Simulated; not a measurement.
TiNi

Input file:

```
crystal:
  lattice:
    - [3.015, 0.0, 0.0]
    - [0.0, 3.015, 0.0]
    - [0.0, 0.0, 3.015]
  atoms:
    - { symbol: Ti, position: [0.5, 0.5, 0.5], spin: 0.31 }
    - { symbol: Ni, position: [0.0, 0.0, 0.0], spin: 0.25 }
basis:
  ecutwfc: 420
kpoints:
  mp_grid: { grid: [14, 14, 14] }
hamiltonian:
  xc: pbesol
scf:
  occupations: { method: gaussian, width: 0.1 }
output:
  forces: true
  stress: true
  eigenvalues: true
  populations: true
  write_density: true
  write_potential: true
  elf: true
  volumetric_format: npy
magnetization:
  spin_polarized: true
relax:
  adjacent_minimum: "off"
  f_tol: 0.005
  max_steps: 80
  cell: { stress_tol: 0.05 }
```

Run with:

```sh
dft run input.yaml --threads 1 --pin off --max-ram 2560MiB --backend cpu --events-out ev --progress --plain --runs-dir out
```

Below, planes, directions and counts refer to the conventional cell (a = 2.97 Å, b = 2.97 Å, c = 2.97 Å, α = 90.00°, β = 90.00°, γ = 90.00°).

The fields are those of the run's last geometry, not of the input's.

Space group Pm-3m; the program warned that a starting moment wasn't kept; spin-polarised, but the moments vanished.

The calculation used DFT PBEsol, scalar-relativistic, plane waves, PAW.

What can the converged valence pseudo-density and electron localisation function tell about the bonding?

Ti–Ni (2.57 Å): the density is about 0.29 e/Å³ at the midpoint; the ELF is about 0.25 at the midpoint (no shared electron pair shows on this line).

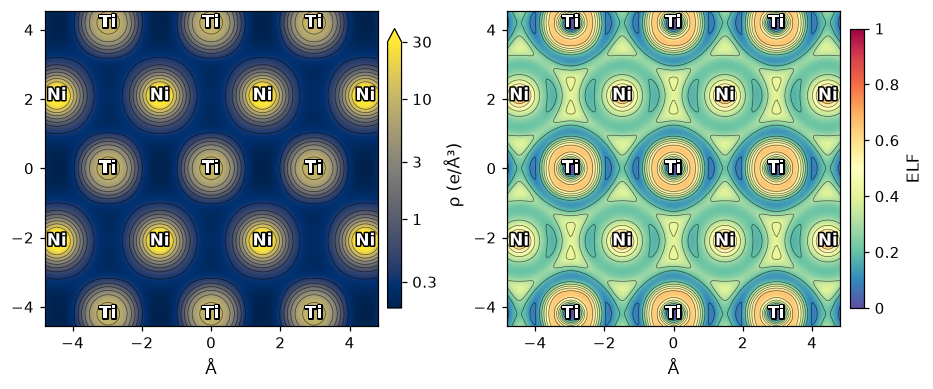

Computed valence pseudo-density and electron localisation function on the (11̄0) plane of the conventional cell, in this order. 

In a PAW calculation such maps are meaningful between the atoms, not at the nuclei.

Time and hardware: a run of the PBEsol cell relaxation behind this (2 atoms in its input) needed 32 s of wall time on one thread of Intel Xeon Platinum 8488C (Sapphire Rapids), with a peak memory of 0.49 GiB. The host was shared, so the time is rough. The program was a development build.
